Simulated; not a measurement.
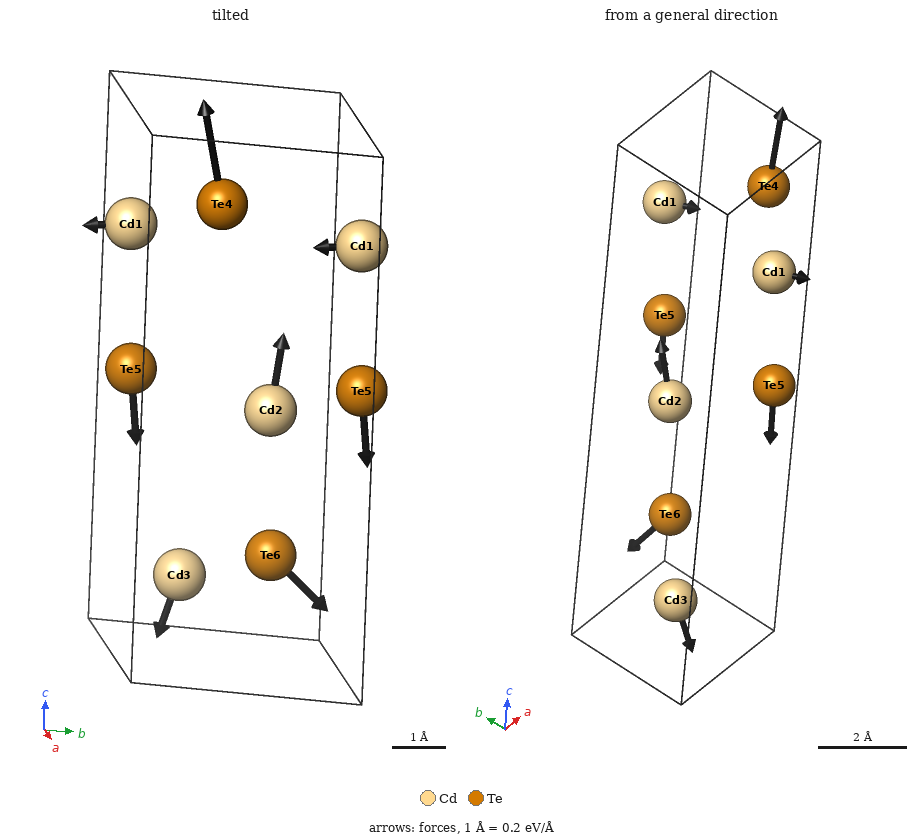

The crystal in a spheres-only representation, seen slightly off an axis and from a general direction. The cell (the run's own, in a reduced setting) is drawn as a box. The arrows are the computed forces on the atoms.

System: CdTe. All computed values are from DFT r2SCAN, scalar-relativistic, plane waves, PAW. Settings: a cutoff energy of 500 eV, k-points about 0.23 Å⁻¹ apart, Gaussian smearing of 0.05 eV, no spin polarisation.

**Are the atoms in equilibrium?**

No. The atoms still feel forces of up to about 0.33 eV/Å, far above a usual threshold of 0.01 to 0.03 eV/Å.

**Where does the largest force act?**

Te4, about 0.33 eV/Å.

**State the average force for each kind of atom.**

Mean magnitudes: about Cd 0.16 eV/Å, Te 0.26 eV/Å.

The structure comes from a structure as deposited in the Crystallography Open Database. The cell was then strained or its atoms displaced on purpose. It was the input of a calculation with the program.

Timing: the r2SCAN single point behind this (6 atoms in its input) took 56 s of wall time on 2 threads of Arm Neoverse V2, with a peak memory of 1.2 GiB. The host was shared with other jobs. The program was a development build.
